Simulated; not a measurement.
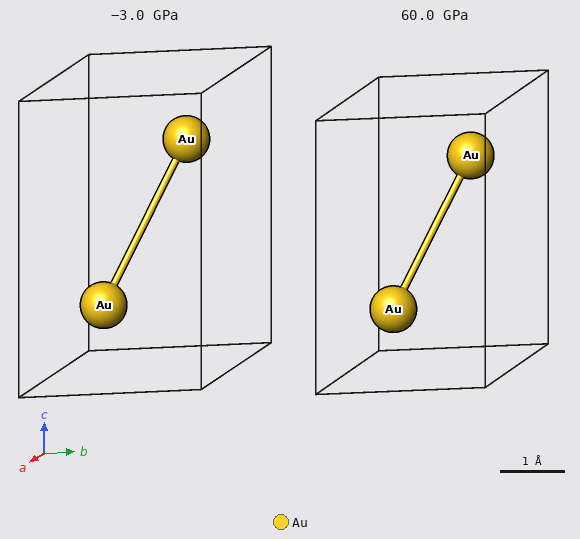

Solid Au (set up in Cmcm), relaxed (cell and atoms) at several target pressures. The picture shows the first and the last member. A ball-and-stick model of the cell of the calculation, seen slightly off an axis.

Computed with an electronic-structure code: DFT PBEsol, scalar-relativistic, plane waves, PAW. Settings: plane-wave cutoff 420 eV; k-point mesh 16 × 16 × 10 at −3.0 to 30.0, 18 × 18 × 10 at 60.0 GPa; occupations gaussian; smearing width 0.1 eV; no spin polarisation; cell and atoms relaxed; force threshold 0.008 eV/Å.

```json
{"pressure (GPa)": "−3.0", "volume (Å³/atom)": "17.357", "a (Å)": "2.903", "c (Å)": "4.835"}
{"pressure (GPa)": "0.0", "volume (Å³/atom)": "17.038", "a (Å)": "2.885", "c (Å)": "4.801"}
{"pressure (GPa)": "3.0", "volume (Å³/atom)": "16.757", "a (Å)": "2.868", "c (Å)": "4.772"}
{"pressure (GPa)": "8.0", "volume (Å³/atom)": "16.348", "a (Å)": "2.844", "c (Å)": "4.728"}
{"pressure (GPa)": "15.0", "volume (Å³/atom)": "?", "a (Å)": "?", "c (Å)": "?"}
{"pressure (GPa)": "30.0", "volume (Å³/atom)": "15.069", "a (Å)": "2.762", "c (Å)": "4.592"}
{"pressure (GPa)": "60.0", "volume (Å³/atom)": "13.975", "a (Å)": "2.690", "c (Å)": "4.467"}
```

> One row is withheld. What does the calculation give there?

Murnaghan's form V = V₀(1 + B′P/B₀)^(−1/B′), with V₀ = 17.038 Å³ from the row at zero pressure, fits the other rows with B₀ = 174 GPa and B′ = 5.18 (largest miss 0.008 Å³). At 15.0 GPa it gives 17.038 × (1 + 5.18 × 15.0/174)^(−1/5.18) = 15.866 Å³ per atom. The calculation gives 15.868 Å³/atom (a = 2.814 Å, c = 4.677 Å). The estimate is 0.002 Å³/atom too low. From the first member to the last: Au–Au 2.935 → 2.720 Å, Au–Au 2.903 → 2.690 Å, Au–Au 2.834 → 2.684 Å.

The whole series:

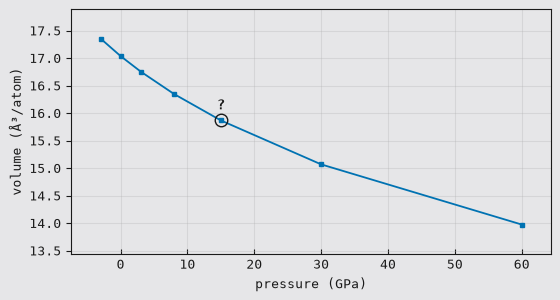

Time and hardware: 7 of the runs behind this (inputs of 2 atoms) needed 38 to 60 s of wall time each (median 43 s), on one thread of AMD EPYC 7R13 (Zen 3), where recorded. Of these: PBEsol cell relaxation, 60 s. Launch command of the longest: `dft run input.yaml --threads 1 --pin off --max-ram 3072MiB --backend cpu --events-out ev --progress --plain --runs-dir out`. Some hosts were shared with other jobs. The program was a development build.
